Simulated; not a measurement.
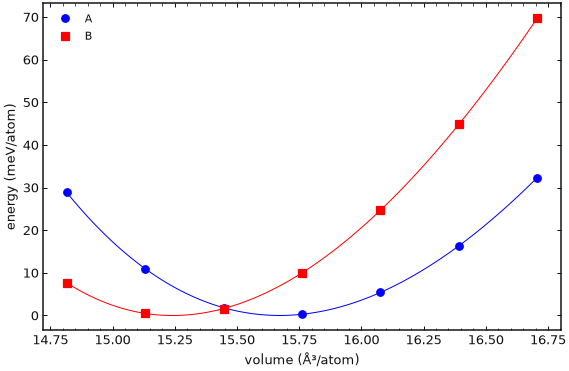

The figure compares two calculations of the energy against volume, each curve from its own zero. The first is for CuAu₃, space group Pm-3m (No. 221).

The cell holds 4 atoms.

Method: plane-wave DFT, no spin polarisation; energies at scaled volumes of the given cell, shape and fractions fixed, counted from the fit's minimum, third-order Birch-Murnaghan fit. Level: PBEsol.

k mesh 7×7×7; occupations Fermi–Dirac; smearing width 0.05 eV; potentials built-in PAW; wave cutoff 420 eV; density cutoff 1680 eV.

In the second, the level changes from PBEsol to LDA.

**Which of A and B is the second calculation, and what did the change do?**

B. The equilibrium volume falls from 15.67 to 15.24 Å³/atom (−2.7 %) and the bulk modulus rises from 175 to 195 GPa (+11 %).

For both, limits of the calculation: spin-orbit coupling left out, heavy elements.

V0 and the bulk modulus come from third-order Birch–Murnaghan fits.

Time and hardware: 16 timed runs behind this (inputs of 4 atoms) needed 2 to 20 s of wall time each (median 2.7 s), on one thread of Intel Xeon at 2.3 GHz. The hosts were shared, so the times are rough. The program was a development build.
